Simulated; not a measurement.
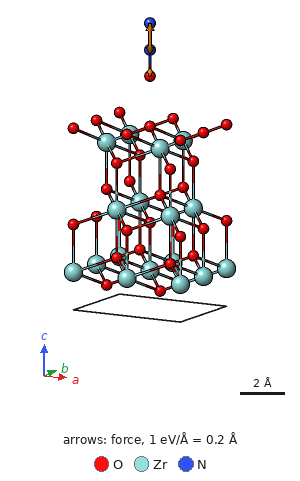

Starting geometry of a slab of composition Zr12N2O25 (cut from the Fm-3m phase) with the computed forces as orange arrows. Style: ball-and-stick. Shown: the cell of the calculation, outlined in the plane, without the vacuum (origin shifted), slightly off an axis.

Case: 1 N2O a cell, upright, over a top O site. The slab is the (1 1 1) face of ZrO2 with N2O on it. 16 atoms are held fixed.

Computed with DFT PBE+D3(BJ), scalar-relativistic, plane waves, PAW. Set-up: plane-wave cutoff 420 eV; k-point mesh 3 × 3 × 1; occupations gaussian; smearing width 0.05 eV; no spin polarisation; dipole correction; atoms relaxed in a fixed cell; force threshold 0.04 eV/Å; at most 100 steps.

> Is this structure relaxed? If not, where do the atoms go?

It isn't relaxed: the largest force vector, on an N atom, is 7.37 eV/Å. The final displacements have little in common with the starting forces (cosine between the two patterns 0.12). Over 5 geometry steps the energy falls by 0.624 eV per cell of the calculation. The largest force component left free by the constraints goes from 7.4 to 0.029 eV/Å. The atom that moves furthest is an O atom (0.73 Å along the normal (+c)). Largest moves by element: O 0.73 Å, N 0.72 Å. Zr stays in place. The cell stays as it was. Among the contacts that change: N–N 1.230 → 1.137 Å, N–O 1.208 → 1.190 Å, O–Zr 2.205 → 2.193 Å, O–Zr 2.225 → 2.235 Å. The run took 89 s on 8 threads of Arm Neoverse V2, with other jobs on the host, peak memory 3.1 GiB.

Limits of the set-up: the periodic images lie only 7.2 Å apart, so the values are limited by the cell's size.
